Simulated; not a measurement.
## Si16O: nudged elastic band (part 1 of 2)

The run: nudged elastic band of Si16O (defect cell, 17 atoms in the cell). Method and program: DFT r2SCAN, scalar-relativistic, plane waves, PAW, no spin polarisation.

The structure derives from a Materials Project entry. It belongs to a series of runs on one base structure; here: climbing-image band for the jump of O by 0.90 A. Figures and captions count atoms from 1; the log counts them from 0 in places.

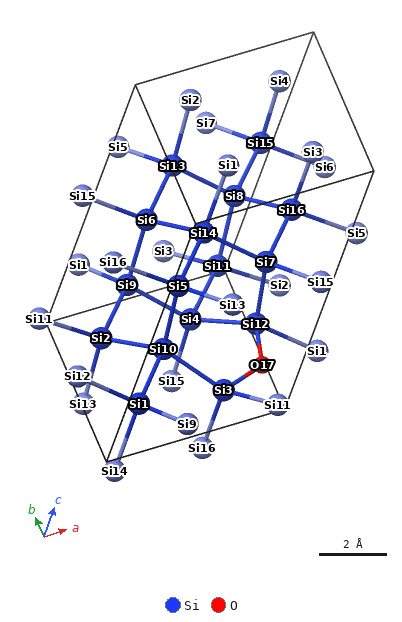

The structure as given in the input (ball-and-stick view of the cell of the calculation, seen at an oblique angle; neighbours outside the cell are drawn fainter; atoms are numbered from 1 in the order of the input).

## Summary

- outcome: converged
- highest image above the start: 0.008 eV
- highest image above the end: 0.008 eV
- electrons treated: 70
- hardware: 8 threads of Intel Xeon (Sapphire Rapids), 64 GiB of memory available, shared host
- wall time: 95 s (CPU time 8.2 min)
- peak memory: 3.7 GiB

## Remarks

Whether the highest image is a saddle point, and of what order, was not checked.

## Input
```yaml
crystal:
  lattice:
    - [0.0, 5.44370238, -5.44370238]
    - [5.44370238, 5.44370238, 0.0]
    - [5.44370238, 0.0, -5.44370238]
  atoms:
    - { symbol: Si, position: [0.1594436462, 0.1301963796, 0.1336700401] }
    - { symbol: Si, position: [0.1201288149, 0.6275264067, 0.1268952372] }
    - { symbol: Si, position: [0.6307310609, 0.0852991643, 0.1119550262] }
    - { symbol: Si, position: [0.619709442, 0.6017351825, 0.1100935264] }
    - { symbol: Si, position: [0.1257832608, 0.1239055091, 0.6390164666] }
    - { symbol: Si, position: [0.12523598, 0.6272055333, 0.6228051587] }
    - { symbol: Si, position: [0.62476402, 0.1255125811, 0.6282154919] }
    - { symbol: Si, position: [0.6219311543, 0.6240336935, 0.6147974801] }
    - { symbol: Si, position: [0.2474698643, 0.7547143627, 0.2481047628] }
    - { symbol: Si, position: [0.2730831169, 0.255232419, 0.2648448939] }
    - { symbol: Si, position: [0.7446717486, 0.7155414552, 0.2411923489] }
    - { symbol: Si, position: [0.7897102508, 0.2441867204, 0.2633081762] }
    - { symbol: Si, position: [0.2478260059, 0.7497078077, 0.7521794231] }
    - { symbol: Si, position: [0.2510538771, 0.2531315826, 0.7600981324] }
    - { symbol: Si, position: [0.7510437535, 0.7493146785, 0.7359805659] }
    - { symbol: Si, position: [0.7495995083, 0.2502921923, 0.7470926232] }
    - { symbol: O, position: [-0.1962259709, 0.0705507019, 0.1882529694] }
basis:
  ecutwfc: 500
  xc_grid: 3
kpoints:
  mp_grid: { grid: [2, 2, 2], shift: [0.0, 0.0, 0.0] }
hamiltonian:
  xc: r2scan
scf:
  occupations: { method: gaussian, width: 0.02 }
output:
  forces: true
neb:
  images: 5
  f_tol: 0.05
  max_iterations: 70
  order_check: false
  final_atoms:
    - { symbol: Si, position: [0.1279073768, 0.1254004917, 0.1247078077] }
    - { symbol: Si, position: [0.1149018676, 0.6239461229, 0.1218684174] }
    - { symbol: Si, position: [0.6116918238, 0.0852897492, 0.1308132796] }
    - { symbol: Si, position: [0.6101551061, 0.6019168831, 0.119767581] }
    - { symbol: Si, position: [0.1390194341, 0.1239562465, 0.6256853215] }
    - { symbol: Si, position: [0.1228205769, 0.6271739941, 0.6252921923] }
    - { symbol: Si, position: [0.6338076511, 0.1303282514, 0.6594585448] }
    - { symbol: Si, position: [0.6268952372, 0.6275301357, 0.6202856373] }
    - { symbol: Si, position: [0.2359835334, 0.7492167392, 0.2510944909] }
    - { symbol: Si, position: [0.2467845081, 0.25023598, 0.2494874189] }
    - { symbol: Si, position: [0.7413299599, 0.7155563538, 0.2448036204] }
    - { symbol: Si, position: [0.7630449738, 0.2442689391, 0.2897008357] }
    - { symbol: Si, position: [0.2521948413, 0.74976402, 0.7477944667] }
    - { symbol: Si, position: [0.2602025199, 0.2530688457, 0.7509663065] }
    - { symbol: Si, position: [0.7481047628, 0.7548711851, 0.7474735933] }
    - { symbol: Si, position: [0.7649064736, 0.255290558, 0.7732648175] }
    - { symbol: O, position: [-0.3132529694, 0.0712259709, 0.3044492981] }
```

Launch command:
```bash
dft run input.yaml --threads 8 --pin off --max-ram 20480MiB --backend cpu --events-out ev --progress --plain --runs-dir out
```

## The program's output
```
Warning: neb: disabling space-group detection — the band's intermediate images generally break the endpoint symmetry, so no spatial operation reduces the k-mesh or symmetrises the density, except that a semilocal band can use its path's symmetry ahead of convergence; time reversal is kept, so that k and −k are solved as one point where they differ and the mesh holds both, and exact exchange and, on two spinor components, a DFT+U term hold to it where the run has them: on two components no moment then forms, and a state that bears one, which a typed moment (crystal.atoms[].spin; refused beside efield: under a hybrid functional) reaches, can lie lower, under hf by electronvolts; crystal.symmetry.detect: false (a key that needs symmetry detection or time reversal refuses this as the deck is read) with time_reversal: false beside it drops time reversal too
Engine: dft, x86_64-unknown-linux-gnu
Pseudopotentials: kind: paw
Pseudopotential: Si, paw, valence charge 4, recommended cutoff 500 eV (meta_gga), Si.paw
Pseudopotential: O, paw, valence charge 6, recommended cutoff 500 eV (meta_gga), O.paw
Functional definition: r2SCAN
  parameter k0 = 0.174
  parameter k1 = 0.065
  parameter a1 = 4.9479
  exchange = r2scan_x(k0 = k0, k1 = k1, a1 = a1)
  correlation = r2scan_c
parallel-image band execution: 5 concurrent image workers
NEB image 0
Crystal: 17 atoms, lattice volume = 322.636 Å³
Basis set: ecut = 500 eV, 8099 PW (Γ), exchange–correlation on 180×180×180 points (27 copies of the dense FFT grid, shifted against one another)
Bands: 52, of which v1, the nominal top of the filled ones, is band 35 counted from 1 (34 counted from 0)
Symmetry: 1 space group operations
k-points: 8
Non-local potential: Si, projectors of the file, l = 0: 2, l = 1: 2, l = 2: 2
Non-local potential: O, projectors of the file, l = 0: 2, l = 1: 2, l = 2: 1
PAW form: soft (Blöchl's): semilocal exchange-correlation on the pseudo side does not see the compensation charge
PAW frozen core: Si, regenerated for the run's functional (the file was generated under x = pbe(κ = 0.804, μ = 0.2195149727645171), c = pbe(β = 0.06672455060314922))
PAW frozen core: O, regenerated for the run's functional (the file was generated under x = pbe(κ = 0.804, μ = 0.2195149727645171), c = pbe(β = 0.06672455060314922))
PAW one-centre angular grid: Si, 302 points (default); XC on 160 Gauss nodes
PAW one-centre angular grid: O, 302 points (default); XC on 160 Gauss nodes
Initial density: superposition of atomic densities (neutral atoms: chi_scale 0, normalization atom), corrected by the library's trained network
Initial wavefunctions: pseudopotential atomic-orbital guess
Functional: x = r2scan, c = r2scan; τ floored in thin density (d = 2e-4 eV/Å³)
SCF iter   1: F=-10792.271539 eV  HF=-10792.122347 eV  |F-HF|=1.49e-1  |Δ(HF+E_count)|=         —  Δρ=5.47e-3  dr2=9.94e-2  dr2_τ=2.50e-1  ethr=1.77e-3  ⟨swp⟩=8.6  Hψ=2335  notcnv=0  defer=22
preconditioner: auto → Resta (q_TF=auto, 2.115 Å⁻¹)  ε∞=4.9  [insulator: Δε(μ)=0.682 eV  Ē_g=8.624 eV  σ=0.020 eV  W_gap=1.00  n_scr=58 (ndim 8)  ℏωp=17.0 eV  f_vac=0.000  D(μ)=0.00/eV (n_scr^D=0)  ε∞_Penn≈4.9]
SCF iter   2: F=-10792.310086 eV  HF=-10792.313824 eV  |F-HF|=3.74e-3  |Δ(HF+E_count)|=   1.91e-1  Δρ=3.43e-3  dr2=2.73e-2  dr2_τ=1.06e-3  ethr=1.42e-4  ⟨swp⟩=2.9  Hψ=877  notcnv=0  defer=78
SCF iter   3: F=-10792.311861 eV  HF=-10792.313449 eV  |F-HF|=1.59e-3  |Δ(HF+E_count)|=   3.75e-4  Δρ=1.00e-3  dr2=2.98e-3  dr2_τ=4.75e-4  ethr=3.91e-5  ⟨swp⟩=3.0  Hψ=706  notcnv=0  defer=78
SCF iter   4: F=-10792.312949 eV  HF=-10792.313074 eV  |F-HF|=1.26e-4  |Δ(HF+E_count)|=   3.75e-4  Δρ=2.78e-4  dr2=2.62e-4  dr2_τ=1.71e-5  ethr=4.26e-6  ⟨swp⟩=2.0  Hψ=647  notcnv=0  defer=78
SCF iter   5: F=-10792.313051 eV  HF=-10792.313051 eV  |F-HF|=8.89e-7  |Δ(HF+E_count)|=   2.37e-5  Δρ=6.83e-5  dr2=1.69e-5  dr2_τ=1.38e-6  ethr=3.75e-7  ⟨swp⟩=2.0  Hψ=645  notcnv=0  defer=78
SCF iter   6: F=-10792.313176 eV  HF=-10792.313176 eV  |F-HF|=5.12e-8  |Δ(HF+E_count)|=   1.25e-4  Δρ=1.95e-5  dr2=1.65e-6  dr2_τ=2.92e-8  ethr=2.42e-8  ⟨swp⟩=2.0  Hψ=577  notcnv=0  defer=78
SCF iter   7: F=-10792.313176 eV  HF=-10792.313176 eV  |F-HF|=4.37e-9  |Δ(HF+E_count)|=   4.39e-7  Δρ=2.29e-6  dr2=2.36e-8  dr2_τ=5.98e-10  ethr=1.43e-10  ⟨swp⟩=3.2  Hψ=1610  notcnv=0
SCF 1 converged in 7 iterations: F = -10792.313176 eV  dr2 = 2.36e-8
  greatest PAW one-centre occupation: 0.879 electrons in one spin orbital (limit 2), on the O atom at site 16 (counted from 0), in its partial waves of l = 0
NSCF: frozen V_eff on 8 k-points
NEB image 6
SCF iter   1: F=-10792.272678 eV  HF=-10792.123042 eV  |F-HF|=1.50e-1  |Δ(HF+E_count)|=         —  Δρ=5.47e-3  dr2=9.94e-2  dr2_τ=2.50e-1  ethr=1.77e-3  ⟨swp⟩=8.8  Hψ=2360  notcnv=0  defer=23
SCF iter   2: F=-10792.310047 eV  HF=-10792.313844 eV  |F-HF|=3.80e-3  |Δ(HF+E_count)|=   1.91e-1  Δρ=3.42e-3  dr2=2.73e-2  dr2_τ=1.04e-3  ethr=1.42e-4  ⟨swp⟩=2.9  Hψ=877  notcnv=0  defer=78
SCF iter   3: F=-10792.311918 eV  HF=-10792.313424 eV  |F-HF|=1.51e-3  |Δ(HF+E_count)|=   4.20e-4  Δρ=9.83e-4  dr2=2.85e-3  dr2_τ=4.59e-4  ethr=3.90e-5  ⟨swp⟩=3.0  Hψ=706  notcnv=0  defer=78
SCF iter   4: F=-10792.312936 eV  HF=-10792.313063 eV  |F-HF|=1.27e-4  |Δ(HF+E_count)|=   3.61e-4  Δρ=2.78e-4  dr2=2.62e-4  dr2_τ=1.71e-5  ethr=4.08e-6  ⟨swp⟩=2.0  Hψ=631  notcnv=0  defer=78
SCF iter   5: F=-10792.313050 eV  HF=-10792.313050 eV  |F-HF|=1.74e-7  |Δ(HF+E_count)|=   1.35e-5  Δρ=6.94e-5  dr2=1.73e-5  dr2_τ=1.49e-6  ethr=3.74e-7  ⟨swp⟩=2.0  Hψ=645  notcnv=0  defer=78
SCF iter   6: F=-10792.313176 eV  HF=-10792.313176 eV  |F-HF|=1.23e-7  |Δ(HF+E_count)|=   1.26e-4  Δρ=2.03e-5  dr2=1.75e-6  dr2_τ=3.16e-8  ethr=2.47e-8  ⟨swp⟩=2.0  Hψ=586  notcnv=0  defer=78
SCF iter   7: F=-10792.313177 eV  HF=-10792.313177 eV  |F-HF|=4.08e-9  |Δ(HF+E_count)|=   4.29e-7  Δρ=2.33e-6  dr2=2.53e-8  dr2_τ=6.39e-10  ethr=1.43e-10  ⟨swp⟩=3.2  Hψ=1614  notcnv=0
SCF 2 converged in 7 iterations: F = -10792.313177 eV  dr2 = 2.53e-8
[... from here on the iterations of each SCF are left out, up to the last one ...]
NSCF: frozen V_eff on 8 k-points
NEB end point (image 0): max|allowed force component| = 3.070e-3 eV/Å (the criterion of neb.relax_end_points is 1.000e-2)
NEB end point (image 6): max|allowed force component| = 3.071e-3 eV/Å (the criterion of neb.relax_end_points is 1.000e-2)
NEB image 1
preconditioner: auto → Resta (q_TF=auto, 2.115 Å⁻¹)  ε∞=4.9  [insulator: Δε(μ)=0.682 eV  Ē_g=8.645 eV  σ=0.020 eV  W_gap=1.00  n_scr=58 (ndim 8)  ℏωp=17.0 eV  f_vac=0.000  D(μ)=0.00/eV (n_scr^D=0)  ε∞_Penn≈4.9]
SCF 3 converged in 7 iterations: F = -10792.295577 eV  dr2 = 2.17e-8
NEB image 2
preconditioner: auto → Resta (q_TF=auto, 2.115 Å⁻¹)  ε∞=4.9  [insulator: Δε(μ)=0.682 eV  Ē_g=8.657 eV  σ=0.020 eV  W_gap=1.00  n_scr=58 (ndim 8)  ℏωp=17.0 eV  f_vac=0.000  D(μ)=0.00/eV (n_scr^D=0)  ε∞_Penn≈4.9]
SCF 4 converged in 7 iterations: F = -10792.266312 eV  dr2 = 2.15e-8
NEB image 3
preconditioner: auto → Resta (q_TF=auto, 2.115 Å⁻¹)  ε∞=4.9  [insulator: Δε(μ)=0.682 eV  Ē_g=8.662 eV  σ=0.020 eV  W_gap=1.00  n_scr=58 (ndim 8)  ℏωp=17.0 eV  f_vac=0.000  D(μ)=0.00/eV (n_scr^D=0)  ε∞_Penn≈4.9]
SCF 5 converged in 7 iterations: F = -10792.253101 eV  dr2 = 2.17e-8
NEB image 4
preconditioner: auto → Resta (q_TF=auto, 2.115 Å⁻¹)  ε∞=4.9  [insulator: Δε(μ)=0.682 eV  Ē_g=8.658 eV  σ=0.020 eV  W_gap=1.00  n_scr=58 (ndim 8)  ℏωp=17.0 eV  f_vac=0.000  D(μ)=0.00/eV (n_scr^D=0)  ε∞_Penn≈4.9]
SCF 6 converged in 7 iterations: F = -10792.266456 eV  dr2 = 2.13e-8
NEB image 5
SCF 7 converged in 7 iterations: F = -10792.295725 eV  dr2 = 2.25e-8
NEB iter   1: max|band force component| = 8.668e-1 eV/Å  barrier→ = 0.0601 eV  barrier← = 0.0601 eV  Δτ_max = 0.0226 Å  (49 SCF iters)
NEB image 1
Initial density: handed on by an earlier stage of this run
Initial wavefunctions: those handed on with the density
preconditioner: auto → Resta (q_TF=auto, 2.115 Å⁻¹)  ε∞=4.9  [insulator: Δε(μ)=0.679 eV  Ē_g=8.597 eV  σ=0.020 eV  W_gap=1.00  n_scr=58 (ndim 8)  ℏωp=17.0 eV  f_vac=0.000  D(μ)=0.00/eV (n_scr^D=0)  ε∞_Penn≈4.9]
SCF 8 converged in 6 iterations: F = -10792.303057 eV  dr2 = 7.24e-9
NEB image 2
preconditioner: auto → Resta (q_TF=auto, 2.115 Å⁻¹)  ε∞=4.9  [insulator: Δε(μ)=0.674 eV  Ē_g=8.602 eV  σ=0.020 eV  W_gap=1.00  n_scr=58 (ndim 8)  ℏωp=17.0 eV  f_vac=0.000  D(μ)=0.00/eV (n_scr^D=0)  ε∞_Penn≈4.9]
SCF 9 converged in 6 iterations: F = -10792.285824 eV  dr2 = 1.83e-8
NEB image 3
preconditioner: auto → Resta (q_TF=auto, 2.115 Å⁻¹)  ε∞=4.9  [insulator: Δε(μ)=0.666 eV  Ē_g=8.604 eV  σ=0.020 eV  W_gap=1.00  n_scr=58 (ndim 8)  ℏωp=17.0 eV  f_vac=0.000  D(μ)=0.00/eV (n_scr^D=0)  ε∞_Penn≈4.9]
SCF 10 converged in 6 iterations: F = -10792.277969 eV  dr2 = 2.35e-8
NEB image 4
SCF 11 converged in 6 iterations: F = -10792.285996 eV  dr2 = 1.85e-8
NEB image 5
SCF 12 converged in 6 iterations: F = -10792.303233 eV  dr2 = 7.55e-9
NEB iter   2: max|band force component| = 5.900e-1 eV/Å  barrier→ = 0.0352 eV  barrier← = 0.0352 eV  Δτ_max = 0.0477 Å  (30 SCF iters)
[... from here on the SCF iterations and repeated set-up lines of each step are left out, up to the last step ...]
NEB image 1
SCF 13 converged in 6 iterations: F = -10792.309801 eV  dr2 = 1.82e-8
NEB image 2
SCF 14 converged in 6 iterations: F = -10792.302711 eV  dr2 = 3.74e-8
NEB image 3
SCF 15 converged in 6 iterations: F = -10792.299099 eV  dr2 = 4.36e-8
NEB image 4
SCF 16 converged in 6 iterations: F = -10792.302923 eV  dr2 = 3.86e-8
NEB image 5
SCF 17 converged in 6 iterations: F = -10792.310008 eV  dr2 = 1.82e-8
NEB iter   3: max|band force component| = 2.154e-1 eV/Å  barrier→ = 0.0141 eV  barrier← = 0.0141 eV  CI = image 3  Δτ_max = 0.0318 Å  (30 SCF iters)
NEB image 1
SCF 18 converged in 6 iterations: F = -10792.310953 eV  dr2 = 4.93e-9
NEB image 2
SCF 19 converged in 6 iterations: F = -10792.306573 eV  dr2 = 1.61e-8
NEB image 3
SCF 20 converged in 6 iterations: F = -10792.304397 eV  dr2 = 2.29e-8
NEB image 4
SCF 21 converged in 6 iterations: F = -10792.306735 eV  dr2 = 1.64e-8
NEB image 5
SCF 22 converged in 6 iterations: F = -10792.311142 eV  dr2 = 5.15e-9
NEB iter   4: max|band force component| = 5.999e-2 eV/Å  barrier→ = 0.0088 eV  barrier← = 0.0088 eV  CI = image 3  Δτ_max = 0.0129 Å  (30 SCF iters)
NEB image 1
SCF 23 converged in 5 iterations: F = -10792.311027 eV  dr2 = 5.13e-8
NEB image 2
SCF 24 converged in 6 iterations: F = -10792.306873 eV  dr2 = 5.38e-9
NEB image 3
SCF 25 converged in 6 iterations: F = -10792.304833 eV  dr2 = 6.74e-9
NEB image 4
SCF 26 converged in 6 iterations: F = -10792.307051 eV  dr2 = 5.26e-9
NEB image 5
SCF 27 converged in 5 iterations: F = -10792.311235 eV  dr2 = 4.45e-8
NEB iter   5: max|band force component| = 5.932e-2 eV/Å  barrier→ = 0.0083 eV  barrier← = 0.0083 eV  CI = image 3  Δτ_max = 0.0058 Å  (28 SCF iters)
NEB image 1
preconditioner: auto → Resta (q_TF=auto, 2.115 Å⁻¹)  ε∞=4.9  [insulator: Δε(μ)=0.687 eV  Ē_g=8.587 eV  σ=0.020 eV  W_gap=1.00  n_scr=58 (ndim 8)  ℏωp=17.0 eV  f_vac=0.000  D(μ)=0.00/eV (n_scr^D=0)  ε∞_Penn≈4.9]
SCF 28 converged in 4 iterations: F = -10792.311141 eV  dr2 = 9.64e-8
NEB image 2
SCF 29 converged in 5 iterations: F = -10792.307150 eV  dr2 = 2.61e-8
NEB image 3
preconditioner: auto → Resta (q_TF=auto, 2.115 Å⁻¹)  ε∞=4.9  [insulator: Δε(μ)=0.688 eV  Ē_g=8.586 eV  σ=0.020 eV  W_gap=1.00  n_scr=58 (ndim 8)  ℏωp=17.0 eV  f_vac=0.000  D(μ)=0.00/eV (n_scr^D=0)  ε∞_Penn≈4.9]
SCF 30 converged in 5 iterations: F = -10792.305154 eV  dr2 = 3.42e-8
NEB image 4
SCF 31 converged in 5 iterations: F = -10792.307270 eV  dr2 = 1.97e-8
NEB image 5
SCF 32 converged in 4 iterations: F = -10792.311304 eV  dr2 = 5.63e-8
NEB image 1
NSCF: frozen V_eff on 8 k-points
NEB image 2
NSCF: frozen V_eff on 8 k-points
NEB image 4
NSCF: frozen V_eff on 8 k-points
NEB image 5
NSCF: frozen V_eff on 8 k-points
NEB image 3
NSCF: frozen V_eff on 8 k-points
the band table was solved once a step of the walk had ended and its energy, with any forces and stress, was formed, with the checks that follow a solve (2173 applications of the Hamiltonian). They found nothing against the state; the energy, forces and stress were not computed again (output.eigenvalues in the input reference)
NEB iter   6: max|band force component| = 9.109e-3 eV/Å  barrier→ = 0.0080 eV  barrier← = 0.0080 eV  CI = image 3  Δτ_max = 0.0000 Å  (23 SCF iters)
NEB image 3
iter 1 solved again at ethr=4.87e-11 eV; its pass at ethr=3.10e-3 eV (dr2=3.41e-8 eV) is discarded
SCF iter   1: F=-10792.305154 eV  HF=-10792.305154 eV  |F-HF|=1.42e-8  |Δ(HF+E_count)|=         —  Δρ=3.32e-6  dr2=3.42e-8  dr2_τ=2.07e-9  ethr=4.87e-11  ⟨swp⟩=2.2  Hψ=1218  notcnv=0
SCF iter   2: F=-10792.305154 eV  HF=-10792.305154 eV  |F-HF|=6.80e-9  |Δ(HF+E_count)|=   1.05e-8  Δρ=1.98e-6  dr2=1.43e-8  dr2_τ=2.95e-10  ethr=4.87e-11  ⟨swp⟩=3.1  Hψ=1012  notcnv=0
SCF 33 converged in 2 iterations: F = -10792.305154 eV  dr2 = 1.43e-8
```

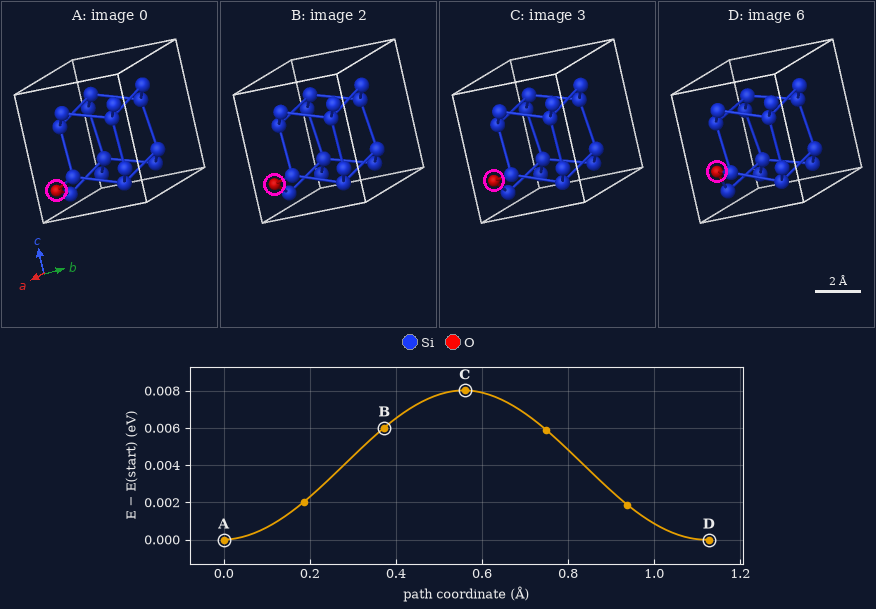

Images of the last band (counted from 0; ball-and-stick, reduced simulation cell, seen slightly off an axis), with the moving atom and its periodic copies ringed, above the energy along the path; the line is a cubic interpolation that uses the forces. The highest image is number 3, 0.008 eV above the start and 0.008 eV above the end (the climbing image); start and end have the same energy. The path is 1.13 Å long, and O17 moves most (0.90 Å). The band converged in 6 iterations.

```
NSCF: frozen V_eff on 8 k-points
the band table was solved once a step of the walk had ended and its energy, with any forces and stress, was formed, with the checks that follow a solve (1826 applications of the Hamiltonian). They found nothing against the state; the energy, forces and stress were not computed again (output.eigenvalues in the input reference)
SCF converged after 2 iterations
Free energy (F): -10792.305154 eV
Harris-Foulkes:  -10792.305154 eV  (|F-HF|=6.80e-9)
Internal energy: -10792.305154 eV  (E = F + TS)
E sigma→0 (E₀):  -10792.305154 eV
Fermi energy:    6.541176 eV
```
